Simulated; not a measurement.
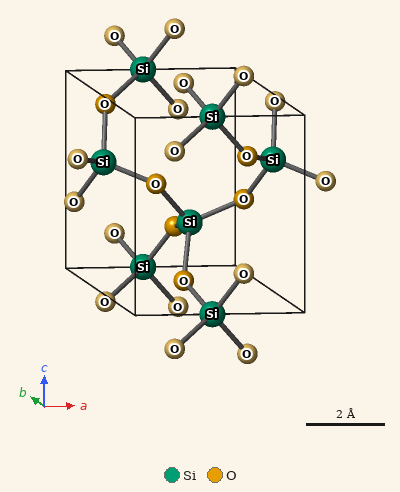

Figure 1. The structure as given in the input (ball-and-stick view of the cell of the calculation, set on other vectors, seen slightly off an axis; neighbours outside the cell are drawn fainter). An atom can appear more than once, as a periodic image. Near neighbours in the periodic cell (some may lie outside the picture): Si has 4 O at 1.47 to 1.89 Å; O has 2 Si at 1.47 to 1.89 Å.

**Single-point calculation of SiO2**

SiO2 (P1, 9 atoms in the cell), computed with DFT LDA+D3(BJ), scalar-relativistic, plane waves, PAW, PAW set soft_1, no spin polarisation.

The structure derives from an entry of the Crystallography Open Database. Figures and captions count atoms from 1; the log counts them from 0 in places.

**The input**
```yaml
crystal:
  lattice:
    - [4.9961188663, -0.7137312666, 0.0]
    - [-3.1161688415, 4.6836314919, 0.0]
    - [0.0, 0.0, 5.2868446227]
  atoms:
    - { symbol: Si, position: [0.4558721286, 0.0, 0.6666666667] }
    - { symbol: Si, position: [0.0, 0.4558721286, 0.3333333333] }
    - { symbol: Si, position: [0.5441278714, 0.5441278714, 0.0] }
    - { symbol: O, position: [0.2899859244, 0.4056139689, 0.2317931497] }
    - { symbol: O, position: [0.5943860311, 0.8843719556, 0.8984598164] }
    - { symbol: O, position: [0.1156280444, 0.7100140756, 0.565126483] }
    - { symbol: O, position: [0.4056139689, 0.2899859244, 0.7682068503] }
    - { symbol: O, position: [0.8843719556, 0.5943860311, 0.1015401836] }
    - { symbol: O, position: [0.7100140756, 0.1156280444, 0.434873517] }
basis:
  ecutwfc: 520.0
kpoints:
  mp_grid: { grid: [6, 6, 4] }
hamiltonian:
  xc: lda
  pseudopotentials: { kind: paw, paw: { folder: soft_1 } }
  dispersion: d3bj
scf:
  occupations: { method: gaussian, width: 0.05 }
output:
  forces: true
  stress: true
  eigenvalues: true
  write_density: true
  write_potential: true
  elf: true
  volumetric_format: npy
```

Hardware: 2 threads of Arm Neoverse N1, 98 GiB of memory available, shared host.

Command:
```bash
dft run input.yaml --threads 2 --pin off --max-ram 4096MiB --backend cpu --events-out ev --progress --plain --runs-dir out
```

**Log**
```
Warning: [file] the record states the generating functional pbe (its physics header spells it `PBE`), which answers neither for hamiltonian.xc's functional nor for the lda family's — results may be inconsistent (PPs are generated against a specific XC)
Warning: [file] the record states the generating functional pbe (its physics header spells it `PBE`), which answers neither for hamiltonian.xc's functional nor for the lda family's — results may be inconsistent (PPs are generated against a specific XC)
Warning: the engine holds no damping parameters fitted to this dispersion correction and functional, so the run takes those fitted to pbe (hamiltonian.dispersion, under Limitations)
Engine: dft, aarch64-unknown-linux-gnu
Pseudopotentials: kind: paw
Pseudopotential: Si, paw, valence charge 4, recommended cutoff 420 eV (normal), [file]
Pseudopotential: O, paw, valence charge 6, recommended cutoff 420 eV (normal), [file]
Functional definition: SPW92
  exchange = slater_x
  correlation = pw_c
Crystal: 9 atoms, lattice volume = 111.954 Å³
Basis set: ecut = 520 eV, 3017 PW (Γ)
Bands: 33, of which v1, the nominal top of the filled ones, is band 24 counted from 1 (23 counted from 0)
Symmetry: 1 space group operations
Space group: P1 (ITA 1), of the structure as read, at distance tolerance 4.8e-5 Å
k-points: 76 of 144 (time reversal used)
Non-local potential: Si, projectors of the file, l = 0: 2, l = 1: 2, l = 2: 1
Non-local potential: O, projectors of the file, l = 0: 2, l = 1: 2, l = 2: 1
PAW form: soft (Blöchl's): semilocal exchange-correlation on the pseudo side does not see the compensation charge
PAW frozen core: Si, regenerated for the run's functional, and the local potential with it (the file was generated under x = pbe(κ = 0.804, μ = 0.2195149727645171), c = pbe(β = 0.06672455060314922))
PAW frozen core: O, regenerated for the run's functional, and the local potential with it (the file was generated under x = pbe(κ = 0.804, μ = 0.2195149727645171), c = pbe(β = 0.06672455060314922))
PAW one-centre angular grid: Si, 110 points (default); XC on 64 Gauss nodes
PAW one-centre angular grid: O, 110 points (default); XC on 64 Gauss nodes
Initial density: superposition of atomic densities (chi_scale 0.1, normalization cell, long waves kept (reshape's long-wave potential 0.03 eV rms))
Initial wavefunctions: pseudopotential atomic-orbital guess
Functional: x = slater, c = lda
SCF iter   1: F=—  HF=-5170.331615 eV  |F-HF|=—  |Δ(HF+E_count)|=         —  Δρ=1.24e-1  dr2=1.57e1  ethr=3.10e-3  ⟨swp⟩=6.3  Hψ=12664  notcnv=0  defer=29
preconditioner: auto → Resta (q_TF=auto, 2.369 Å⁻¹)  ε∞=3.1  [insulator: Δε(μ)=5.201 eV  Ē_g=16.784 eV  σ=0.050 eV  W_gap=1.00  n_scr=22 (ndim 8)  ℏωp=24.3 eV  f_vac=0.016  D(μ)=0.00/eV (n_scr^D=0)  ε∞_Penn≈3.1]
SCF iter   2: F=—  HF=-5165.976788 eV  |F-HF|=—  |Δ(HF+E_count)|=    4.35e0  Δρ=4.53e-2  dr2=9.62e-1  ethr=3.10e-3  ⟨swp⟩=3.2  Hψ=5914  notcnv=0  defer=262
SCF iter   3: F=—  HF=-5165.756528 eV  |F-HF|=—  |Δ(HF+E_count)|=   2.20e-1  Δρ=2.12e-2  dr2=2.92e-1  ethr=2.00e-3  ⟨swp⟩=2.6  Hψ=3450  notcnv=0  defer=262
SCF iter   4: F=—  HF=-5165.696733 eV  |F-HF|=—  |Δ(HF+E_count)|=   5.98e-2  Δρ=6.66e-3  dr2=3.48e-2  ethr=6.08e-4  ⟨swp⟩=2.9  Hψ=4554  notcnv=0  defer=257
SCF iter   5: F=—  HF=-5165.689140 eV  |F-HF|=—  |Δ(HF+E_count)|=   7.59e-3  Δρ=1.34e-3  dr2=1.58e-3  ethr=7.25e-5  ⟨swp⟩=2.5  Hψ=4829  notcnv=0  defer=254
SCF iter   6: F=—  HF=-5165.689772 eV  |F-HF|=—  |Δ(HF+E_count)|=   6.32e-4  Δρ=5.58e-4  dr2=2.90e-4  ethr=3.29e-6  ⟨swp⟩=2.0  Hψ=3473  notcnv=0  defer=254
SCF iter   7: F=—  HF=-5165.689758 eV  |F-HF|=—  |Δ(HF+E_count)|=   1.40e-5  Δρ=1.71e-4  dr2=3.33e-5  ethr=6.04e-7  ⟨swp⟩=2.0  Hψ=3756  notcnv=0  defer=254
SCF iter   8: F=—  HF=-5165.689799 eV  |F-HF|=—  |Δ(HF+E_count)|=   4.15e-5  Δρ=3.98e-5  dr2=2.35e-6  ethr=6.94e-8  ⟨swp⟩=2.0  Hψ=3531  notcnv=0  defer=254
SCF iter   9: F=—  HF=-5165.689800 eV  |F-HF|=—  |Δ(HF+E_count)|=   1.32e-6  Δρ=1.01e-5  dr2=1.54e-7  ethr=4.90e-9  ⟨swp⟩=2.9  Hψ=4448  notcnv=0  defer=254
SCF iter  10: F=-5165.689801 eV  HF=-5165.689801 eV  |F-HF|=5.83e-8  |Δ(HF+E_count)|=   9.31e-8  Δρ=9.29e-6  dr2=7.31e-8  ethr=2.08e-10  ⟨swp⟩=19.8  Hψ=22360  notcnv=0
SCF 1 converged in 10 iterations: F = -5165.689801 eV  dr2 = 7.31e-8
  greatest PAW one-centre occupation: 0.869 electrons in one spin orbital (limit 2), on the O atom at site 8 (counted from 0), in its partial waves of l = 0
```

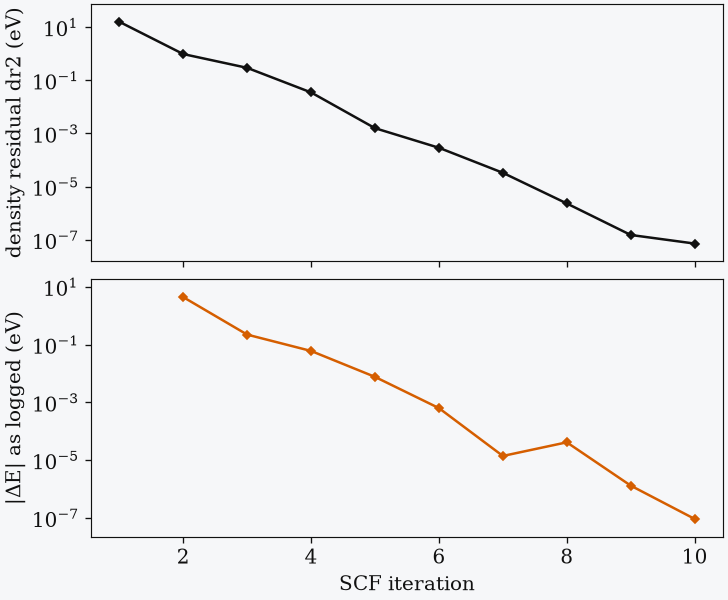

Figure 2. Convergence of the self-consistent field: density residual dr2 and size of the energy change against the SCF iteration. The residual falls at every step.

```
SCF converged after 10 iterations
Free energy (F): -5165.689801 eV
Harris-Foulkes:  -5165.689801 eV  (|F-HF|=5.83e-8)
Internal energy: -5165.689801 eV  (E = F + TS)
E sigma→0 (E₀):  -5165.689801 eV
Fermi energy:    4.839658 eV
--- Per-component energies (eV) ---
  E_band       = -199.051302
  E_kinetic    = 1148.695001
  E_local      = -2796.240235  (includes V_loc(G=0)·N_el)
  E_nonlocal   = 395.106296
  E_hartree    = 1010.022046
  E_xc         = -590.011670
  E_vxc        = -687.143215  (∫ρ·V_xc dr)
  E_paw        = -2370.918040  (= ΣΔE_a)
  E_vpaw       = -279.514521  (= ΣTr[D̂ρ^β])
  E_aug_tail   = 0.001336  (compensation charges beyond the density's cutoff)
  E_ewald      = -1961.869195
  E_disp       = -1.309861  (pairwise vdW)
  E_core_change = 0.834521  (= ΣΔE_core)
  E_smearing   = -0.000000  (= −TS)
  E_closure    = -0.000000  (closes the sum)
  Σ components = -5165.689801   (vs F -5165.689801, Δ=0.00e0)
--- Forces (eV/Å), atoms counted from 1 ---
  atom   1  Si     1.98115193     4.52237588     7.08800466
  atom   2  Si     1.07899301     3.58235358    -3.42062919
  atom   3  Si     0.75060531     1.73417575    -3.06953762
  atom   4  O     -4.21841726     1.01309807     2.24171562
  atom   5  O      0.18379105    -1.26042931    -0.56691252
  atom   6  O     -3.46938520    -5.94386129    -3.05613340
  atom   7  O      1.86070839    -2.36021991    -0.83247788
  atom   8  O      1.88479411    -0.73890802     1.82504681
  atom   9  O     -0.05213956    -0.54857924    -0.20910912
  max |Σ_I F_I| component: 1.02e-4 eV/Å
--- Stress (GPa, compression-positive) ---
      -12.257463      34.093996      -6.232698
       34.093996      -9.943247      -0.273708
       -6.232698      -0.273708      -4.002486
  P = ⅓ Tr σ = -8.7344 GPa (-87.344 kbar)
--- Band table (eV; the first three rows and the last of 76) ---
  k-point 0: bands = ["-17.3307", "-15.4695", "-15.4053", "-14.1760", "-13.7278", "-13.2230", "-6.2019", "-4.6345", "-3.6590", "-2.9404", "-2.6497", "-1.8050", "-1.0789", "-0.3910", "-0.1395", "-0.0530", "0.7233", "0.8609", "1.1161", "1.7430", "1.8633", "2.2031", "2.5559", "2.6365", "6.7819", "9.7847", "10.5668", "11.0813", "11.7405", "12.4004", "12.8089", "13.2122", "13.3089"]
  k-point 1: bands = ["-17.2942", "-15.5944", "-15.3526", "-14.2082", "-13.6558", "-13.2241", "-6.4143", "-4.2742", "-3.6544", "-2.9786", "-2.6777", "-1.7125", "-1.1908", "-0.3239", "-0.1216", "0.0144", "0.6863", "0.8387", "1.0693", "1.5488", "1.7272", "2.1834", "2.6082", "2.6904", "7.3068", "9.5933", "10.1908", "11.3515", "11.6079", "12.2540", "12.6688", "13.0100", "13.4033"]
  k-point 2: bands = ["-17.2548", "-15.6891", "-15.3311", "-14.2331", "-13.5897", "-13.2286", "-6.5753", "-3.9455", "-3.6747", "-2.9549", "-2.7298", "-1.6413", "-1.2643", "-0.2405", "-0.1724", "0.0653", "0.7033", "0.7534", "0.8969", "1.4037", "1.7874", "2.2497", "2.5515", "2.6940", "8.0037", "9.0833", "10.1997", "11.1864", "11.6445", "12.1274", "12.4868", "12.9592", "13.3384"]
  k-point 75: bands = ["-17.2252", "-15.5216", "-15.2800", "-14.5350", "-13.6064", "-13.3184", "-6.0959", "-4.2130", "-3.3430", "-2.9480", "-2.5957", "-2.2756", "-0.8988", "-0.8021", "-0.0676", "0.3218", "0.3705", "0.7830", "0.9714", "1.6531", "1.9137", "2.0728", "2.2774", "2.7706", "9.0981", "9.7241", "10.3166", "10.8642", "11.0087", "11.6639", "12.2374", "12.9140", "12.9390"]
```

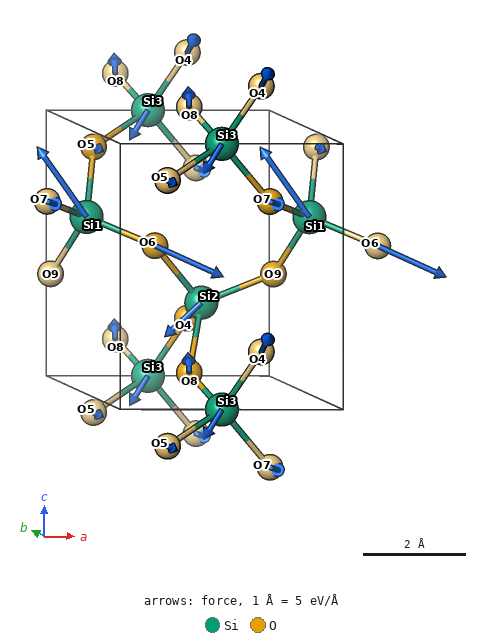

Figure 3. Forces on the atoms as blue arrows (ball-and-stick view of the cell of the calculation, set on other vectors, seen slightly off an axis; neighbours outside the cell are drawn fainter; atoms are numbered from 1 in the order of the input); the smallest are left out. The largest act on Si1 (8.64 eV/Å); O6 (7.53 eV/Å); Si2 (5.07 eV/Å); O4 (4.88 eV/Å), among others. The geometry is not a stationary point of this energy.

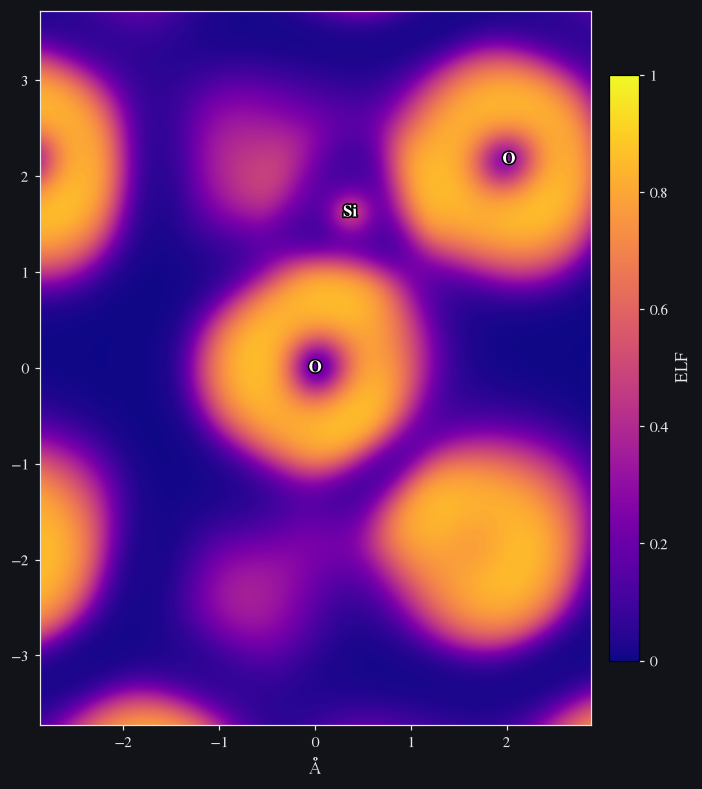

Figure 4. Electron localisation function on the (101) plane of the conventional cell. The section cuts through Si and O sites. In a PAW calculation such maps are meaningful between the atoms, not at the nuclei.

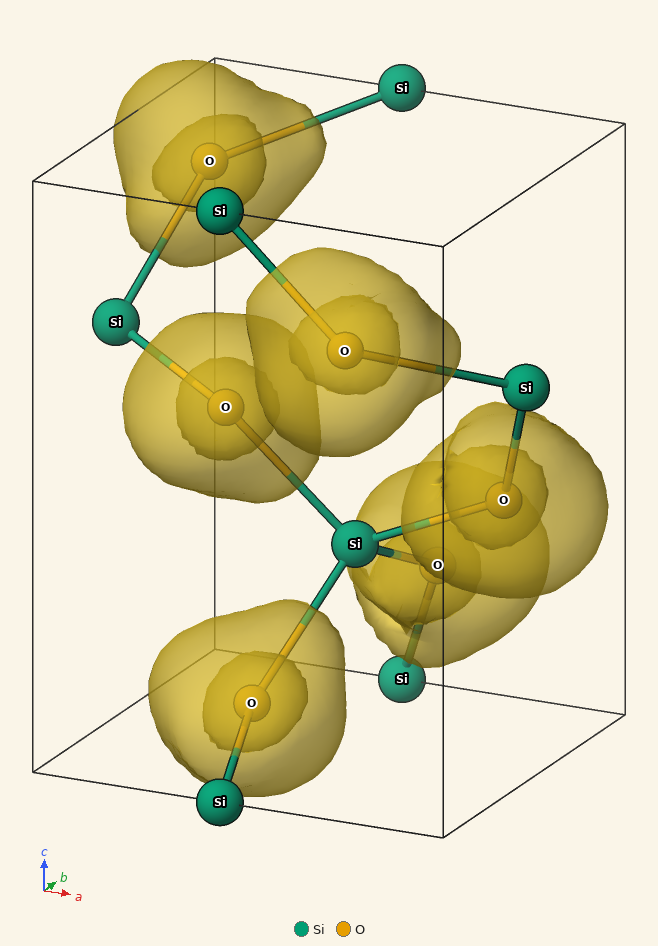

Figure 5. Isosurface of the electron localisation function at 0.75 (yellow), seen slightly off an axis. Only the valence region is drawn (cores and ρ < 0.01 e/Å³ removed). Sticks mark near contacts. The outline is the cell set on symmetry axes. Along the contacts the grid gives the following. Si–O (1.47 Å): the ELF peaks at about 0.85 between the atoms, which marks a shared but strongly polarised pair.

**Summary**

| quantity | value |
| --- | --- |
| outcome | converged |
| space group (tolerance 0.01 Å) | P1 (1) |
| electrons treated | 48 |
| free energy | −5165.6898 eV |
| Fermi energy | 4.840 eV |
| gap on the k-point mesh | 3.88 eV |
| pressure | −8.73 GPa |
| largest force (length of the vector) | 8.638 eV/Å |
| wall time | 43 s (CPU time 85 s) |
| peak memory | 0.53 GiB |

**Remarks**

Notes on the run: the PAW datasets were made with another functional; the dispersion correction has no parameters fitted for this combination and takes those fitted for PBE.
